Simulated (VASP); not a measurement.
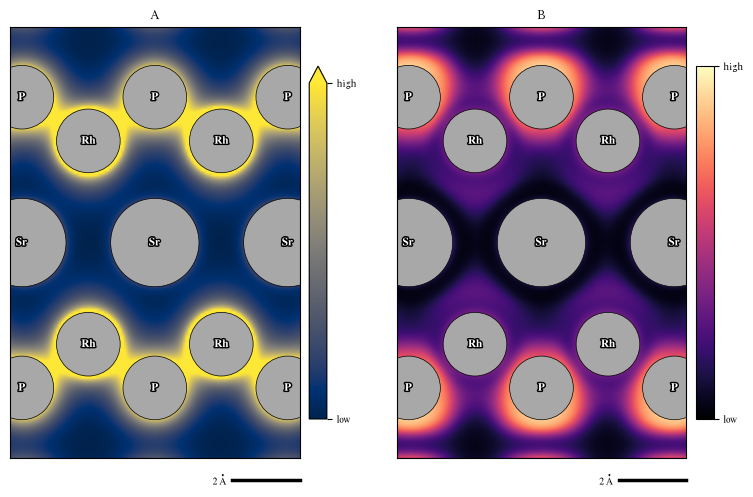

SrP2Rh2: 2 fields on the (010) plane of the conventional cell, with unlabelled colour scales. Grey discs cover the atomic cores.

Space group I4/mmm; a cell that goes back to a database of computed crystals (as listed there, or changed since), not necessarily the ambient phase; not relaxed (largest force 0.3 eV/Å); computed pressure about 2 GPa in this cell.

Level of theory: Kohn-Sham DFT of a periodic cell, PBE, VASP PAW PBE potentials, recommended (VASP 6.6.1).

### Match the panels to the quantities (electron localisation function and valence pseudo-density).

Panel A: valence pseudo-density. Panel B: electron localisation function. From the grid: P–Rh (2.35 Å): ρ at the midpoint is about 0.63 e/Å³; the ELF peaks at about 0.75 in the valence shell of P, 0.8 Å from its nucleus, and is about 0.40 at the midpoint.

Cost: the PBE single point behind this (5 atoms in its input) took 5.3 min on one MPI rank of Intel Xeon Platinum 8488C (Sapphire Rapids). Launch command: `mpirun -np 1 vasp_std > vasp.out`. The host was shared, so the time is rough.
